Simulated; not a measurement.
Consider Ti3Al.

The calculation's input:

```
crystal:
  lattice:
    - [0.0, 3.2100905411, 3.2100905411]
    - [3.2100905411, 0.0, 3.2100905411]
    - [3.2100905411, 3.2100905411, 0.0]
  atoms:
    - { symbol: Ti, position: [0.0, 0.0, 0.0] }
    - { symbol: Ti, position: [0.25, 0.25, 0.25] }
    - { symbol: Ti, position: [0.75, 0.75, 0.75] }
    - { symbol: Al, position: [0.5, 0.5, 0.5] }
hamiltonian:
  xc: pbe
  pseudopotentials: { kind: paw }
kpoints:
  mp_grid: { grid: [7, 7, 7] }
scf:
  occupations: { method: fermi_dirac, width: 0.05 }
output:
  forces: true
  stress: true
  eigenvalues: true
  write_density: true
  write_potential: true
  elf: true
  volumetric_format: npy
```

Run with:

```sh
dft run input.yaml --threads 2 --pin off --max-ram 5120MiB --backend cpu --events-out ev --progress --plain --runs-dir out
```

Below, planes, directions and counts refer to the conventional cell (a = 6.42 Å, b = 6.42 Å, c = 6.42 Å, α = 90.00°, β = 90.00°, γ = 90.00°).

Space group Fm-3m; a cell that goes back to a database of computed crystals (as listed there, or changed since), not necessarily the ambient phase.

Method: Kohn-Sham DFT of a periodic cell, PBE, built-in PAW.

Question: Predict the valence pseudo-density and electron localisation function between the atoms.

Answer: Ti–Ti (2.78 Å): the density is about 0.21 e/Å³ at the midpoint; the ELF is about 0.20 at the midpoint: no localised pair shows between them.
Ti–Al (2.78 Å): ρ at the midpoint is about 0.2 e/Å³; the ELF is about 0.30 at the midpoint.

Question: Does the calculation make it a metal, or give it a gap?

Answer: It is metallic or semimetallic at this level of theory: no gap opens.

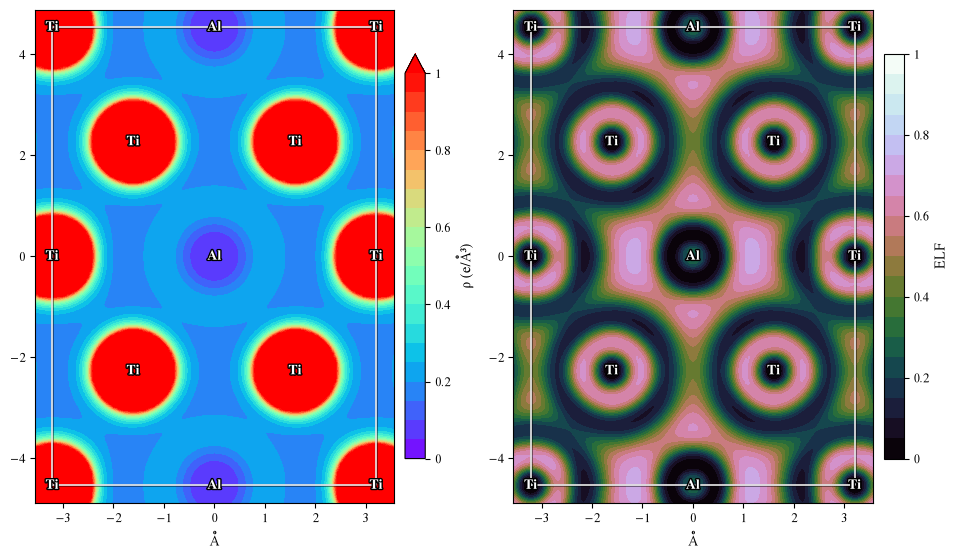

Computed valence pseudo-density and electron localisation function on the (101) plane of the conventional cell, in this order. 

Time and hardware: the PBE single point behind this (4 atoms in its input) took 1.1 s (wall time) on 2 threads of Arm Neoverse V2, with a peak memory of 0.34 GiB. The host was shared, so the time is rough. The program was a development build.
